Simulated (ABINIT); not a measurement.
**Geometry relaxation, with input and output: AlAs (part 2 of 2)**

The same run, continued: AlAs (2 atoms in the cell); Kohn-Sham DFT of a periodic cell, PBEsol, PseudoDojo NC SR PBEsol v0.4.1 standard, no spin polarisation (ABINIT 10.8.3); cutoff 1034.03 eV, 6×6×6 k-mesh, fermi-dirac of 0.05 eV. The structure derives from an entry of the Crystallography Open Database.

Geometry of the input (Å; fractional positions):
```
0.0000  2.8304  2.8304
2.8304  0.0000  2.8304
2.8304  2.8304  0.0000
As 0.7500  0.7500  0.7500
Al 0.0000  0.0000  0.0000
```

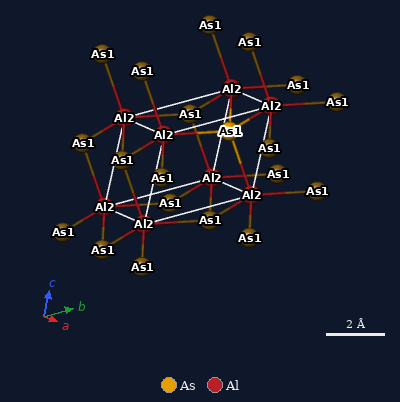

**Figure 1.** The geometry at step 2 of the log (ball-and-stick view of the cell of the calculation, seen slightly off an axis; neighbours outside the cell are drawn fainter; atoms are numbered from 1 in the order of the input).

## Output, continued
```
 Cartesian coordinates (xcart) [bohr]
  8.02716950998708E+00  8.02716950998708E+00  8.02716950998708E+00
  1.06143741039489E-45  1.06143741039489E-45  3.77761947019785E-29
 Reduced coordinates (xred)
  7.50000000000000E-01  7.50000000000000E-01  7.50000000000000E-01
  3.52953129882634E-30  3.52953129882634E-30 -3.52953129882634E-30
 Cartesian forces (fcart) [Ha/bohr]; max,rms= 1.47411E-31 9.40901E-32 (free atoms)
 -4.91369282933133E-32 -4.91369282933133E-32  1.47410784879940E-31
  4.91369282933133E-32  4.91369282933133E-32 -1.47410784879940E-31
 Gradient of E wrt nuclear positions in reduced coordinates (gred)
 -5.25907270147341E-31 -5.25907270147341E-31  5.25907270147341E-31
  5.25907270147341E-31  5.25907270147341E-31 -5.25907270147341E-31
 Scale of Primitive Cell (acell) [bohr]
  7.56808799232768E+00  7.56808799232768E+00  7.56808799232768E+00
 Real space primitive translations (rprimd) [bohr]
  0.00000000000000E+00  5.35144633999138E+00  5.35144633999138E+00
  5.35144633999138E+00  0.00000000000000E+00  5.35144633999138E+00
  5.35144633999138E+00  5.35144633999138E+00  0.00000000000000E+00
 Unitary Cell Volume (ucvol) [Bohr^3]=  3.06509204354441E+02
 Angles (23,13,12)= [degrees]
  6.00000000000000E+01  6.00000000000000E+01  6.00000000000000E+01
 Lengths [Bohr]
  7.56808799232768E+00  7.56808799232768E+00  7.56808799232768E+00
 Stress tensor in cartesian coordinates (strten) [Ha/bohr^3]
 -1.30197593764458E-05  0.00000000000000E+00  0.00000000000000E+00
  0.00000000000000E+00 -1.30197593764449E-05  0.00000000000000E+00
  0.00000000000000E+00  0.00000000000000E+00 -1.30197593764467E-05
 Total energy (etotal) [Ha]= -1.08284144217024E+02

 Difference of energy with previous step (new-old):
           Absolute (Ha)=-7.21235E-06
           Relative     =-6.66058E-08

--- Iteration: ( 3/50) Internal Cycle: (1/1)
--------------------------------------------------------------------------------

---SELF-CONSISTENT-FIELD CONVERGENCE--------------------------------------------

--- !BeginCycle
iteration_state: {dtset: 1, itime: 3, icycle: 1, }
solver: {iscf: 7, nstep: 80, nline: 4, wfoptalg: 0, }
tolerances: {tolvrs: 1.00E-12, }
...

     iter   Etot(hartree)      deltaE(h)  residm     vres2
 ETOT  1  -108.28314597286    -1.083E+02 3.001E-05 1.234E+01
 ETOT  2  -108.28409493261    -9.490E-04 9.138E-06 7.114E-01
 ETOT  3  -108.28415319289    -5.826E-05 1.476E-06 2.125E-02
 ETOT  4  -108.28415404561    -8.527E-07 2.733E-07 8.939E-04
 ETOT  5  -108.28415409402    -4.841E-08 9.296E-08 2.555E-05
 ETOT  6  -108.28415409517    -1.147E-09 5.983E-08 2.767E-07
 ETOT  7  -108.28415409518    -1.216E-11 3.055E-08 1.311E-08
 ETOT  8  -108.28415409518     1.222E-12 2.005E-08 4.592E-10
 ETOT  9  -108.28415409518     3.126E-13 1.173E-08 3.404E-12
 ETOT 10  -108.28415409518    -3.013E-12 7.876E-09 1.687E-14

 At SCF step   10       vres2   =  1.69E-14 < tolvrs=  1.00E-12 =>converged.

 Cartesian components of stress tensor (hartree/bohr^3)
  sigma(1 1)= -1.06546959E-06  sigma(3 2)=  0.00000000E+00
  sigma(2 2)= -1.06546959E-06  sigma(3 1)=  0.00000000E+00
  sigma(3 3)= -1.06546959E-06  sigma(2 1)=  0.00000000E+00

--- !ResultsGS
iteration_state: {dtset: 1, itime: 3, icycle: 1, }
comment   : Summary of ground state results
lattice_vectors:
- [  0.0000000,   5.3600430,   5.3600430, ]
- [  5.3600430,   0.0000000,   5.3600430, ]
- [  5.3600430,   5.3600430,   0.0000000, ]
lattice_lengths: [   7.58025,    7.58025,    7.58025, ]
lattice_angles: [ 60.000,  60.000,  60.000, ] # degrees, (23, 13, 12)
lattice_volume:   3.0798873E+02
convergence: {deltae: -3.013E-12, res2:  1.687E-14, residm:  7.876E-09, diffor: null, }
etotal    :  -1.08284154E+02
entropy   :   0.00000000E+00
fermie    :   1.61800403E-01
cartesian_stress_tensor: # hartree/bohr^3
- [ -1.06546959E-06,   0.00000000E+00,   0.00000000E+00, ]
- [  0.00000000E+00,  -1.06546959E-06,   0.00000000E+00, ]
- [  0.00000000E+00,   0.00000000E+00,  -1.06546959E-06, ]
pressure_GPa:   3.1347E-02
xred      :
- [  7.5000E-01,   7.5000E-01,   7.5000E-01, As]
- [ -1.5492E-28,  -1.5492E-28,   1.5492E-28, Al]
cartesian_forces: # hartree/bohr
- [ -0.00000000E+00,  -0.00000000E+00,  -0.00000000E+00, ]
- [ -0.00000000E+00,  -0.00000000E+00,  -0.00000000E+00, ]
force_length_stats: {min:   0.00000000E+00, max:   0.00000000E+00, mean:   0.00000000E+00, }
...

 Integrated electronic density in atomic spheres:
 ------------------------------------------------
 Atom  Sphere_radius  Integrated_density
    1        2.00000         12.42486544
    2        2.00000          0.88432985

---OUTPUT-----------------------------------------------------------------------

 Cartesian coordinates (xcart) [bohr]
  8.04006453582225E+00  8.04006453582225E+00  8.04006453582225E+00
  6.98074735933237E-44  6.98074735933237E-44 -1.66080120648385E-27
 Reduced coordinates (xred)
  7.50000000000000E-01  7.50000000000000E-01  7.50000000000000E-01
 -1.54924242126807E-28 -1.54924242126807E-28  1.54924242126807E-28
 Cartesian forces (fcart) [Ha/bohr]; max,rms= 0.00000E+00 0.00000E+00 (free atoms)
 -0.00000000000000E+00 -0.00000000000000E+00 -0.00000000000000E+00
 -0.00000000000000E+00 -0.00000000000000E+00 -0.00000000000000E+00
 Gradient of E wrt nuclear positions in reduced coordinates (gred)
  0.00000000000000E+00  0.00000000000000E+00  0.00000000000000E+00
  0.00000000000000E+00  0.00000000000000E+00  0.00000000000000E+00
 Scale of Primitive Cell (acell) [bohr]
  7.58024553927651E+00  7.58024553927651E+00  7.58024553927651E+00
 Real space primitive translations (rprimd) [bohr]
  0.00000000000000E+00  5.36004302388150E+00  5.36004302388150E+00
  5.36004302388150E+00  0.00000000000000E+00  5.36004302388150E+00
  5.36004302388150E+00  5.36004302388150E+00  0.00000000000000E+00
 Unitary Cell Volume (ucvol) [Bohr^3]=  3.07988728412966E+02
 Angles (23,13,12)= [degrees]
  6.00000000000000E+01  6.00000000000000E+01  6.00000000000000E+01
 Lengths [Bohr]
  7.58024553927651E+00  7.58024553927651E+00  7.58024553927651E+00
 Stress tensor in cartesian coordinates (strten) [Ha/bohr^3]
 -1.06546958807477E-06  0.00000000000000E+00  0.00000000000000E+00
  0.00000000000000E+00 -1.06546958807477E-06  0.00000000000000E+00
  0.00000000000000E+00  0.00000000000000E+00 -1.06546958807650E-06
 Total energy (etotal) [Ha]= -1.08284154095180E+02

 Difference of energy with previous step (new-old):
           Absolute (Ha)=-9.87816E-06
           Relative     =-9.12244E-08

--- Iteration: ( 4/50) Internal Cycle: (1/1)
--------------------------------------------------------------------------------

---SELF-CONSISTENT-FIELD CONVERGENCE--------------------------------------------

--- !BeginCycle
iteration_state: {dtset: 1, itime: 4, icycle: 1, }
solver: {iscf: 7, nstep: 80, nline: 4, wfoptalg: 0, }
tolerances: {tolvrs: 1.00E-12, }
...

     iter   Etot(hartree)      deltaE(h)  residm     vres2
 ETOT  1  -108.28414609792    -1.083E+02 4.938E-07 9.864E-02
 ETOT  2  -108.28415369720    -7.599E-06 9.468E-08 5.729E-03
 ETOT  3  -108.28415416655    -4.693E-07 3.306E-08 1.721E-04
 ETOT  4  -108.28415417344    -6.897E-09 9.242E-09 7.195E-06
 ETOT  5  -108.28415417383    -3.875E-10 3.253E-09 2.066E-07
 ETOT  6  -108.28415417384    -1.037E-11 2.603E-09 2.269E-09
 ETOT  7  -108.28415417384     2.842E-12 1.104E-09 1.100E-10
 ETOT  8  -108.28415417384    -1.450E-12 9.635E-10 3.642E-12
 ETOT  9  -108.28415417384    -1.023E-12 3.857E-10 2.361E-14

 At SCF step    9       vres2   =  2.36E-14 < tolvrs=  1.00E-12 =>converged.

 Cartesian components of stress tensor (hartree/bohr^3)
  sigma(1 1)= -1.31958117E-07  sigma(3 2)=  0.00000000E+00
  sigma(2 2)= -1.31958117E-07  sigma(3 1)=  0.00000000E+00
  sigma(3 3)= -1.31958117E-07  sigma(2 1)=  0.00000000E+00

--- !ResultsGS
iteration_state: {dtset: 1, itime: 4, icycle: 1, }
comment   : Summary of ground state results
lattice_vectors:
- [  0.0000000,   5.3608133,   5.3608133, ]
- [  5.3608133,   0.0000000,   5.3608133, ]
- [  5.3608133,   5.3608133,   0.0000000, ]
lattice_lengths: [   7.58133,    7.58133,    7.58133, ]
lattice_angles: [ 60.000,  60.000,  60.000, ] # degrees, (23, 13, 12)
lattice_volume:   3.0812152E+02
convergence: {deltae: -1.023E-12, res2:  2.361E-14, residm:  3.857E-10, diffor: null, }
etotal    :  -1.08284154E+02
entropy   :   0.00000000E+00
fermie    :   1.61681196E-01
cartesian_stress_tensor: # hartree/bohr^3
- [ -1.31958117E-07,   0.00000000E+00,   0.00000000E+00, ]
- [  0.00000000E+00,  -1.31958117E-07,   0.00000000E+00, ]
- [  0.00000000E+00,   0.00000000E+00,  -1.31958117E-07, ]
pressure_GPa:   3.8823E-03
xred      :
- [  7.5000E-01,   7.5000E-01,   7.5000E-01, As]
- [ -1.6910E-28,  -1.6910E-28,   1.6910E-28, Al]
cartesian_forces: # hartree/bohr
- [  2.51141486E-29,   2.51141486E-29,  -7.53424459E-29, ]
- [ -2.51141486E-29,  -2.51141486E-29,   7.53424459E-29, ]
force_length_stats: {min:   8.32942080E-29, max:   8.32942080E-29, mean:   8.32942080E-29, }
...

 Integrated electronic density in atomic spheres:
 ------------------------------------------------
 Atom  Sphere_radius  Integrated_density
    1        2.00000         12.42553348
    2        2.00000          0.88451365

---OUTPUT-----------------------------------------------------------------------

 Cartesian coordinates (xcart) [bohr]
  8.04121989676423E+00  8.04121989676423E+00  8.04121989676423E+00
 -3.55374081794729E-44 -3.55374081794729E-44 -1.81303360922018E-27
 Reduced coordinates (xred)
  7.50000000000000E-01  7.50000000000000E-01  7.50000000000000E-01
 -1.69100612142482E-28 -1.69100612142482E-28  1.69100612142482E-28
 Cartesian forces (fcart) [Ha/bohr]; max,rms= 7.53424E-29 4.80899E-29 (free atoms)
  2.51141486402881E-29  2.51141486402881E-29 -7.53424459208643E-29
 -2.51141486402881E-29 -2.51141486402881E-29  7.53424459208643E-29
 Gradient of E wrt nuclear positions in reduced coordinates (gred)
  2.69264522315439E-28  2.69264522315439E-28 -2.69264522315439E-28
 -2.69264522315439E-28 -2.69264522315439E-28  2.69264522315439E-28
 Scale of Primitive Cell (acell) [bohr]
  7.58133482401890E+00  7.58133482401890E+00  7.58133482401890E+00
 Real space primitive translations (rprimd) [bohr]
  0.00000000000000E+00  5.36081326450948E+00  5.36081326450948E+00
  5.36081326450948E+00  0.00000000000000E+00  5.36081326450948E+00
  5.36081326450948E+00  5.36081326450948E+00  0.00000000000000E+00
 Unitary Cell Volume (ucvol) [Bohr^3]=  3.08121521855983E+02
 Angles (23,13,12)= [degrees]
  6.00000000000000E+01  6.00000000000000E+01  6.00000000000000E+01
 Lengths [Bohr]
  7.58133482401890E+00  7.58133482401890E+00  7.58133482401890E+00
 Stress tensor in cartesian coordinates (strten) [Ha/bohr^3]
 -1.31958116939522E-07  0.00000000000000E+00  0.00000000000000E+00
  0.00000000000000E+00 -1.31958116939522E-07  0.00000000000000E+00
  0.00000000000000E+00  0.00000000000000E+00 -1.31958116940389E-07
 Total energy (etotal) [Ha]= -1.08284154173842E+02

 Difference of energy with previous step (new-old):
           Absolute (Ha)=-7.86617E-08
           Relative     =-7.26438E-10

 At Broyd/MD step   4, gradients are converged :
  max grad (force/stress) = 1.3196E-05 < tolmxf= 2.0000E-05 ha/bohr (free atoms)

================================================================================

 ----iterations are completed or convergence reached----

 Mean square residual over all n,k,spin=   18.652E-13; max=  38.569E-11
 reduced coordinates (array xred) for    2 atoms
       0.750000000000      0.750000000000      0.750000000000
      -0.000000000000     -0.000000000000      0.000000000000
 rms dE/dt=  3.8080E-28; max dE/dt=  5.3853E-28; dE/dt below (all hartree)
    1       0.000000000000      0.000000000000     -0.000000000000
    2       0.000000000000      0.000000000000      0.000000000000

 cartesian coordinates (angstrom) at end:
    1      4.25523031434061     4.25523031434061     4.25523031434061
    2     -0.00000000000000    -0.00000000000000    -0.00000000000000

 cartesian forces (hartree/bohr) at end:
    1      0.00000000000000     0.00000000000000    -0.00000000000000
    2     -0.00000000000000    -0.00000000000000     0.00000000000000
 frms,max,avg= 4.8089933E-29 7.5342446E-29   0.000E+00  0.000E+00  0.000E+00 h/b

 cartesian forces (eV/Angstrom) at end:
    1      0.00000000000000     0.00000000000000    -0.00000000000000
    2     -0.00000000000000    -0.00000000000000     0.00000000000000
 frms,max,avg= 2.4728838E-27 3.8742643E-27   0.000E+00  0.000E+00  0.000E+00 e/A
 length scales=  7.581334824019  7.581334824019  7.581334824019 bohr
              =  4.011869614374  4.011869614374  4.011869614374 angstroms
 Fermi (or HOMO) energy (hartree) =   0.16168   Average Vxc (hartree)=  -0.34661
 Eigenvalues (hartree) for nkpt=  16  k points:
 kpt#   1, nband= 13, wtk=  0.00463, kpt=  0.0000  0.0000  0.0000 (reduced coord)
  -1.12954   -1.12954   -1.12954   -1.12912   -1.12912   -0.29860    0.13715    0.13715
   0.13715    0.20686    0.29346    0.29346    0.29346
      occupation numbers for kpt#   1
   2.00000    2.00000    2.00000    2.00000    2.00000    2.00000    2.00000    2.00000
   2.00000    0.00000    0.00000    0.00000    0.00000
 prteigrs : prtvol=0 or 1, do not print more k-points.

--- !EnergyTerms
iteration_state     : {dtset: 1, itime: 4, icycle: 1, }
comment             : Components of total free energy in Hartree
kinetic             :  7.69396426426210E+01
hartree             :  3.75073970619244E+01
xc                  : -2.45938379975062E+01
Ewald energy        : -5.33982395089976E+01
psp_core            :  1.72198174363158E+00
local_psp           : -9.47216783109817E+01
non_local_psp       : -5.17394198021066E+01
internal            : -1.08284154171415E+02
'-kT*entropy'       : -2.42683427084617E-09
total_energy        : -1.08284154173842E+02
total_energy_eV     : -2.94656194354377E+03
band_energy         : -1.15683173938095E+01
...

 Cartesian components of stress tensor (hartree/bohr^3)
  sigma(1 1)= -1.31958117E-07  sigma(3 2)=  0.00000000E+00
  sigma(2 2)= -1.31958117E-07  sigma(3 1)=  0.00000000E+00
  sigma(3 3)= -1.31958117E-07  sigma(2 1)=  0.00000000E+00

-Cartesian components of stress tensor (GPa)         [Pressure=  3.8823E-03 GPa]
- sigma(1 1)= -3.88234184E-03  sigma(3 2)=  0.00000000E+00
- sigma(2 2)= -3.88234184E-03  sigma(3 1)=  0.00000000E+00
- sigma(3 3)= -3.88234184E-03  sigma(2 1)=  0.00000000E+00

== END DATASET(S) ==============================================================
================================================================================

 -outvars: echo values of variables after computation  --------
            acell      7.5813348240E+00  7.5813348240E+00  7.5813348240E+00 Bohr
           etotal     -1.0828415417E+02
            fcart      2.5114148640E-29  2.5114148640E-29 -7.5342445921E-29
                      -2.5114148640E-29 -2.5114148640E-29  7.5342445921E-29
            rprim      0.0000000000E+00  7.0710678119E-01  7.0710678119E-01
                       7.0710678119E-01  0.0000000000E+00  7.0710678119E-01
                       7.0710678119E-01  7.0710678119E-01  0.0000000000E+00
           strten     -1.3195811694E-07 -1.3195811694E-07 -1.3195811694E-07
                       0.0000000000E+00  0.0000000000E+00  0.0000000000E+00
           xangst      4.2552303143E+00  4.2552303143E+00  4.2552303143E+00
                      -1.8805586530E-44 -1.8805586530E-44 -9.5941606795E-28
             xred      7.5000000000E-01  7.5000000000E-01  7.5000000000E-01
                      -1.6910061214E-28 -1.6910061214E-28  1.6910061214E-28
 Calculation completed.
```

## Trajectory as extended XYZ (Å, eV, eV/Å), 4 frames, from step=0 to step=3
```
2
Lattice="0.0000 2.8304 2.8304 2.8304 0.0000 2.8304 2.8304 2.8304 0.0000" Properties=species:S:1:pos:R:3:forces:R:3 step=0 energy=-2946.56148
As    4.2456    4.2456    4.2456    0.0000   0.0000   0.0000
Al    0.0000    0.0000    0.0000    0.0000   0.0000   0.0000
2
Lattice="0.0000 2.8319 2.8319 2.8319 0.0000 2.8319 2.8319 2.8319 0.0000" Properties=species:S:1:pos:R:3:forces:R:3 step=1 energy=-2946.56167
As    4.2478    4.2478    4.2478    0.0000   0.0000   0.0000
Al    0.0000    0.0000    0.0000    0.0000   0.0000   0.0000
2
Lattice="0.0000 2.8364 2.8364 2.8364 0.0000 2.8364 2.8364 2.8364 0.0000" Properties=species:S:1:pos:R:3:forces:R:3 step=2 energy=-2946.56194
As    4.2546    4.2546    4.2546    0.0000   0.0000   0.0000
Al    0.0000    0.0000    0.0000    0.0000   0.0000   0.0000
2
Lattice="0.0000 2.8368 2.8368 2.8368 0.0000 2.8368 2.8368 2.8368 0.0000" Properties=species:S:1:pos:R:3:forces:R:3 step=3 energy=-2946.56194
As    4.2552    4.2552    4.2552    0.0000   0.0000   0.0000
Al    0.0000    0.0000    0.0000    0.0000   0.0000   0.0000
```

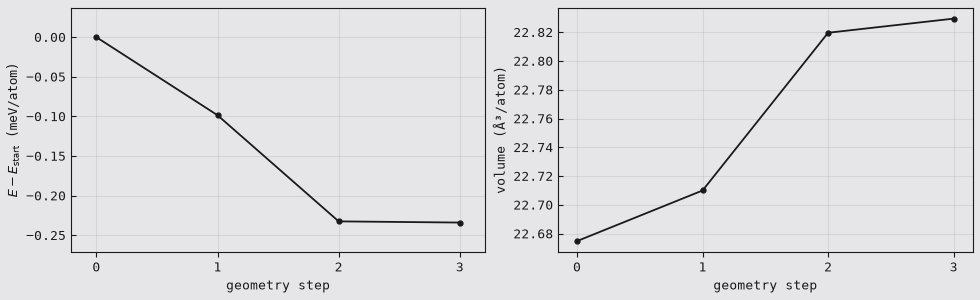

**Figure 2.** Progress of the relaxation, step by step (steps are counted from 0). After 3 geometry steps the energy has fallen by 0.2 meV per atom. All forces vanish by symmetry, so only the cell relaxes. The atoms keep their places relative to the cell (all moves are under 0.005 Å). The volume changes by +0.7 %, with a = b = c 5.661 → 5.674 Å (+0.2 %). Among the contacts that change: As1–Al2 2.451 → 2.457 Å. The space group stays F-43m (No. 216). (Atoms are counted from 1 in the order of the input.)

Command: `abinit run.abi > log 2>&1`.
